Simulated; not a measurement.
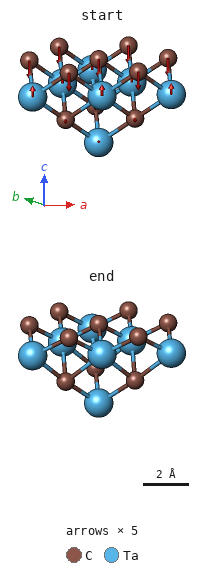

The structure of a slab of composition Ta₃C₄ (cut from the Fm-3m phase) before (top) and after (bottom) a constrained relaxation, at one scale. The red arrows give the displacements, magnified 5 times.

A ball-and-stick model of the atoms within 4.2 Å of the atom that moves most (axes of the 3 × 3 repeat of the cell, outlined in the plane, without the vacuum), seen from a free direction.

Case: clean slab, lower half held. The slab is the (1 1 1) face of TaC. 3 atoms are held fixed.

Theory: DFT PBEsol, scalar-relativistic, plane waves, PAW. Settings: plane-wave cutoff 420 eV; k-point mesh 9 × 9 × 1; occupations gaussian; smearing width 0.1 eV; no spin polarisation; dipole correction; atoms relaxed in a fixed cell; force threshold 0.03 eV/Å; at most 70 steps.

> Describe what moved and what it gained.

The largest move is that of a C atom, 0.18 Å along the normal (−c). Largest moves by element: C 0.18 Å, Ta 0.11 Å. The cell stays as it was. Among the contacts that change: C–Ta 2.220 → 2.069 Å, C–Ta 2.220 → 2.307 Å, Ta–Ta 3.139 → 3.208 Å, C–Ta 2.220 → 2.184 Å. Bond angles that change, for instance: Ta–C–Ta 90.0° → 98.7°. The energy falls by 0.470 eV per cell of the calculation in 4 geometry steps. Largest force component left free by the constraints: 3.5 eV/Å at the start, 0.0079 eV/Å at the end. Cost: 13 s on 1 thread of AMD EPYC 9R45 96-Core Processor (Zen 5), with other jobs on the host, peak memory 0.49 GiB.
